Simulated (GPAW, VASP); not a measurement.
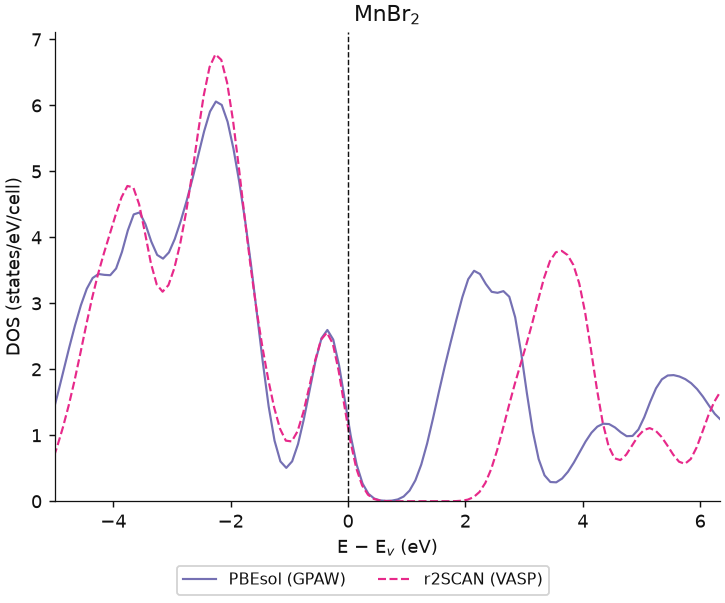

Total densities of states of CdI2-type MnBr2, space group P-3m1 (No. 164), 3 atoms in the cell (a = 3.820 Å, c = 6.190 Å (hexagonal axes)), by two methods on the same cell. The DOS curves are built from the levels of the k mesh with Gaussians 0.55 eV wide, which also blur the band edges; ripples of that width can come from the mesh. Each is counted from its own valence-band top.

### What changes from one method to the other?

PBEsol (GPAW) gives a gap of 1.34 eV and r2SCAN (VASP) gives a gap of 2.51 eV.

Settings. PBEsol (GPAW): PAW data sets generated in the run's folder for this functional, collinear spin, ferromagnetic start, no spin-orbit coupling, 7×7×4 k mesh, 450 eV cutoff, Fermi-Dirac smearing of 0.05 eV (GPAW 26.7.0). r2SCAN (VASP): VASP PAW PBE potentials, release 64 (Br, Mn_pv), collinear spin, ferromagnetic start, no spin-orbit coupling, 8×8×6 k mesh, 520 eV cutoff, Gaussian smearing of 0.02 eV (VASP 6.6.1).

Gaps are the smallest over all k points computed. The two runs differ in program as well. The run ends ferromagnetic, with 5.00 μB a cell. The cell's inner coordinates are idealised or old. Spin-orbit coupling is left out, which matters for Br. The magnetic state is the one that this start led to; another may lie lower. LDA, GGA and most meta-GGA functionals understate gaps. An odd mesh through Γ misses points on the zone boundary, where band edges often lie. r2SCAN (VASP): the PAW data sets were made with another functional.

Wall times: PBEsol single point in GPAW, 38 s on one thread of Arm Neoverse V2. The hosts were shared with other jobs.
